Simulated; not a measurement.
WN2 (space group R-3m, No. 166): a calculation's input that goes back to an entry of the Crystallography Open Database (an earlier step may have relaxed or displaced it).

```xyz
9
Lattice="2.8900 0.0000 0.0000 -1.4450 2.5028 0.0000 0.0000 0.0000 16.4000" Properties=species:S:1:pos:R:3 pbc="T T T"
W     0.0000    0.0000    0.0000
N     0.0000    1.6685   13.8361
N     0.0000    0.0000   13.4972
W     1.4450    0.8343    5.4667
N     0.0000    0.0000    2.9028
N     1.4450    0.8343    2.5639
W     0.0000    1.6685   10.9333
N     1.4450    0.8343    8.3695
N     0.0000    1.6685    8.0305
```

Describe the stacking along c, with columns A (0, 0), B (1/3, 2/3), C (2/3, 1/3) of the hexagonal mesh.

W(A) – N(C) – N(A) – W(C) – N(B) – N(C) – W(B) – N(A) – N(B) (nine layers in 16.40 Å).

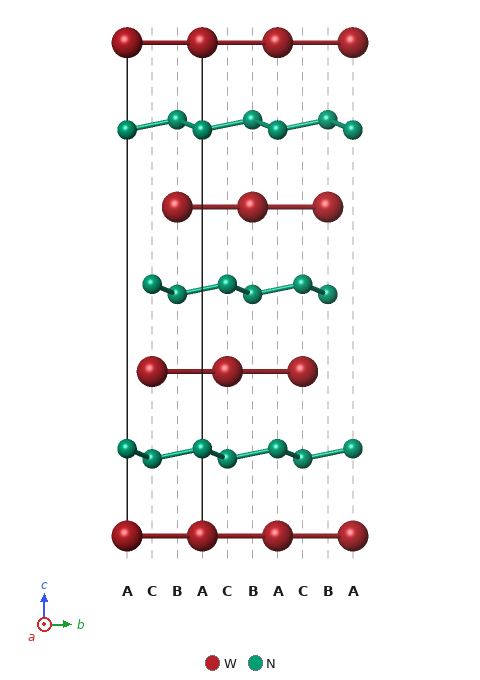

The picture looks along a close-packed row of the hexagonal mesh; c points upwards. The dashed lines mark the three columns A (0, 0), B (1/3, 2/3) and C (2/3, 1/3). The sequence starts with the first layer at or above the cell's origin.

Timing: the PBE+D3(BJ) single point behind this (3 atoms in its input) took 44 s of wall time on one thread (processor not recorded). Launch command: `dft run input.yaml --threads 1 --pin off --max-ram 1228MiB --backend cpu --events-out ev --progress --plain --runs-dir out`. The program was a development build.
